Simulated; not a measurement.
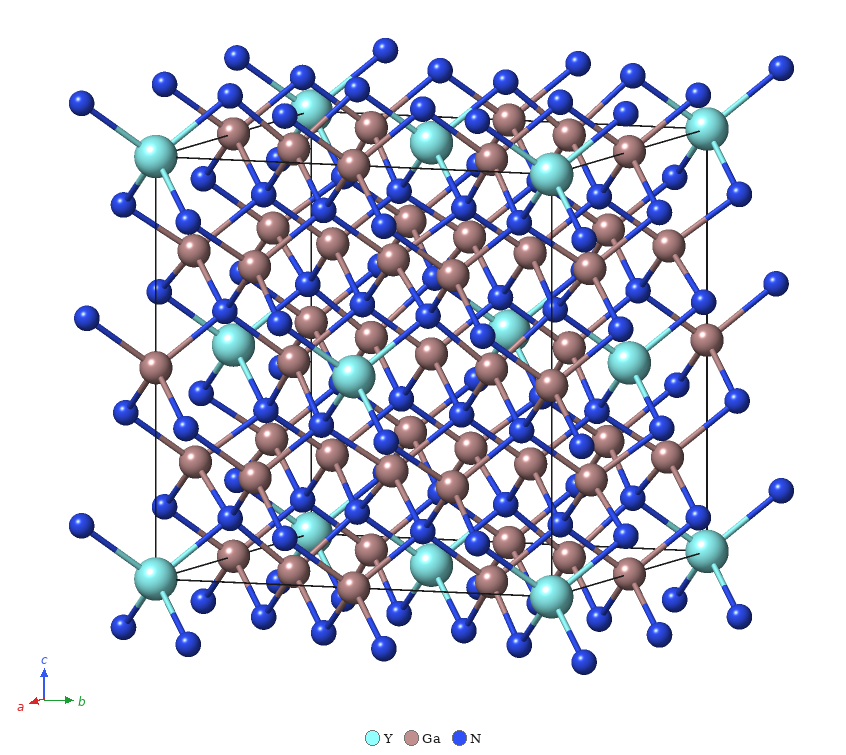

Ball-and-stick drawing of the structure, looking slightly off an axis. The edges of the conventional unit cell are marked. Some atoms of the next cells are drawn as well.

The bonds drawn are Ga–N up to 2.45 Å, N–Y up to 3.39 Å (cut-off distances).

The composition is YGa7N8.

How is Y coordinated?

Answer. Four N in a tetrahedral arrangement.

Which atoms are bonded to Ga?

Answer. Each Ga has four N in a tetrahedral arrangement.

Describe the bonded network.

Answer. The bonds build a three-dimensional framework.

Its origin is a structure listed in the Materials Project, repeated into a supercell with a point defect put in. The atoms were relaxed in a fixed cell with DFT PBE, scalar-relativistic, plane waves, PAW.

The PBE relaxation behind this (16 atoms in its input) took 10 s of wall time on 4 threads of Arm Neoverse V1, with a peak memory of 0.62 GiB. The host was shared with other jobs. The program was a development build.
